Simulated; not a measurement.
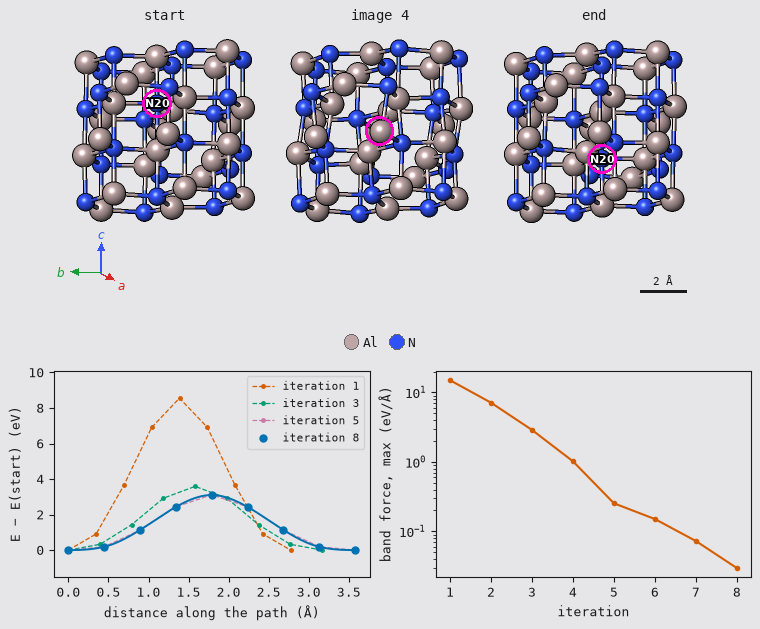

A nudged-elastic-band calculation for a defect cell of composition Al₁₂N₁₁ with an N vacancy (23 atoms in the cell). Images are numbered from 0 (start) to 8 (end). The plot follows the band through its iterations. A ball-and-stick model of the atoms within 5.0 Å of the middle of the path, seen from a free direction. The moving atom is ringed, with any periodic copies. Bonds to atoms that aren't drawn are left out.

Level of theory: DFT PBE, scalar-relativistic, plane waves, PAW. Set-up: plane-wave cutoff 420 eV; k-point mesh 6 × 6 × 2; Gaussian smearing 0.05 eV; 7 movable images; climbing image from the first iteration; force threshold 0.05 eV/Å; iteration limit 60.

How did the profile develop, and is the result final?

The run is converged, with reservations. The band converged in 8 iterations. The largest component of the band force went from 15 to 0.03 eV/Å. The climbing image converged on the top of the path. Its curvatures weren't checked. The first iteration put the highest image at 8.55 eV. The barrier is about 3.10 eV in both directions, with image 4 at the top; the ends have the same energy.

Limits of the set-up: the cell has an odd number of electrons but was run without spin polarisation; the k-point mesh may be coarse for a cell with partly filled bands; the periodic images lie only 5.7 Å apart, so the values are limited by the cell's size.

The PBE path search behind this (23 atoms in its input) took 9.4 min (wall time) on 4 threads of Intel Xeon Platinum 8375C (Ice Lake), with a peak memory of 2.8 GiB. The command was `dft run input.yaml --threads 4 --pin off --max-ram 9216MiB --backend cpu --events-out ev --progress --plain --runs-dir out`. The host was shared with other jobs. The program was a development build.
